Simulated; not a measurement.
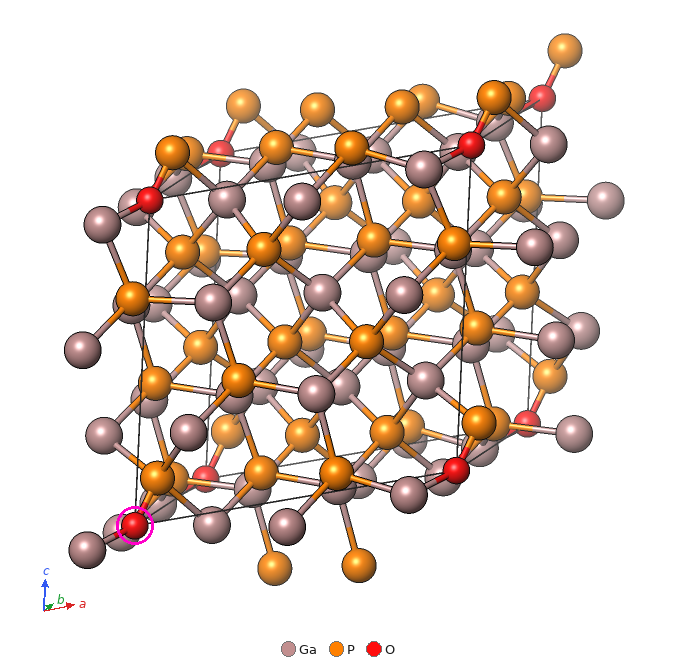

We look at a ball-and-stick model of the crystal slightly off an axis. Thin lines show the simulation cell, with boundary atoms drawn in all their periodic places. Outside the box, the atoms bonded to those within are drawn.

Edges and angles: a = 9.277 Å, b = 9.277 Å, c = 9.277 Å, α = 77.73°, β = 77.73°, γ = 77.73°.

The composition is Ga₁₈P₁₈O.

Question: What extended units do the bonds make?

Answer: The bonds build a three-dimensional framework.

Question: Give the element and the coordination of the marked atom.

Answer: It is the only oxygen atom in the cell, bonded to one Ga and one P in a bent arrangement (about 1.8 Å to Ga, 1.6 Å to P).

Origin of the cell: a structure listed in the Materials Project, repeated into a supercell with a point defect put in. The atoms were relaxed in a fixed cell with DFT PBE, scalar-relativistic, plane waves, PAW.

The PBE relaxation behind this (37 atoms in its input) took 10 min (wall time) on 4 threads of Intel Xeon Platinum 8375C (Ice Lake), with a peak memory of 3 GiB. The host was shared with other jobs. The program was a development build.
